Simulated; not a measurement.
Start from this file.

```yaml
crystal:
  lattice:
    - [4.31442, 0.00000, 0.00000]
    - [0.00000, 4.31442, 0.00000]
    - [0.00000, 0.00000, 4.35800]
  atoms:
    - { symbol: Ta, position: [0.50000, 0.00000, 0.00000] }
    - { symbol: Ta, position: [0.00000, 0.50000, 0.00000] }
    - { symbol: Ta, position: [0.00000, 0.00000, 0.50000] }
    - { symbol: Ta, position: [0.50000, 0.50000, 0.50000] }
    - { symbol: N, position: [0.00000, 0.00000, 0.00000] }
    - { symbol: N, position: [0.50000, 0.50000, 0.00000] }
    - { symbol: N, position: [0.50000, 0.00000, 0.50000] }
    - { symbol: N, position: [0.00000, 0.50000, 0.50000] }
```

**Summarise the structure in words.**

Formula: TaN. Strictly the space group is I4/mmm (No. 139, within 0.01 Å). It is a distorted form of a face-centred cubic structure, space group Fm-3m (No. 225) within 0.25 Å: rock salt (NaCl type). In the cell are 4 Ta, 4 N, which makes 4 formula units. The coordination shell of Ta holds twelve Ta and six N (3.05 to 3.07 Å to Ta, 2.16 to 2.18 Å to N). The coordination shell of N holds six Ta in an octahedral arrangement at 2.16 to 2.18 Å. The bonds build a three-dimensional framework.

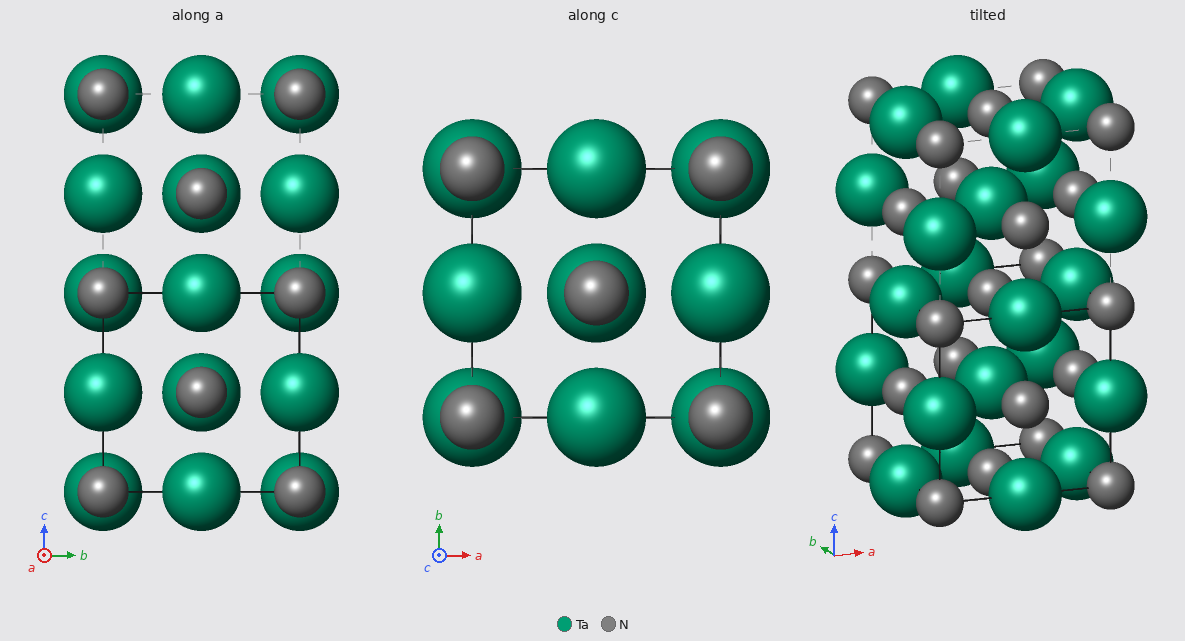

The structure above is drawn in spheres-only style and viewed along the a axis, along the c axis and slightly off an axis. The picture spans 1×1×2 cells, one drawn cell (a repeat of the simulation cell) being drawn with solid lines.

The model was built from a structure as deposited in the Crystallography Open Database. The cell was then strained or its atoms displaced on purpose. A calculation with the program used it as input.

At this level of theory the cell isn't at rest (compressed, at 12 GPa), so its distances can differ from those at equilibrium, the more so the softer the solid.

A run of the calculation behind this (2 atoms in its input) took 28 s of wall time on one thread of Arm Neoverse V2, with a peak memory of 0.45 GiB. Command: `dft run input.yaml --threads 1 --pin off --max-ram 3072MiB --backend cpu --events-out ev --progress --plain --runs-dir out`. The host was shared, so the time is rough. The program was a development build.
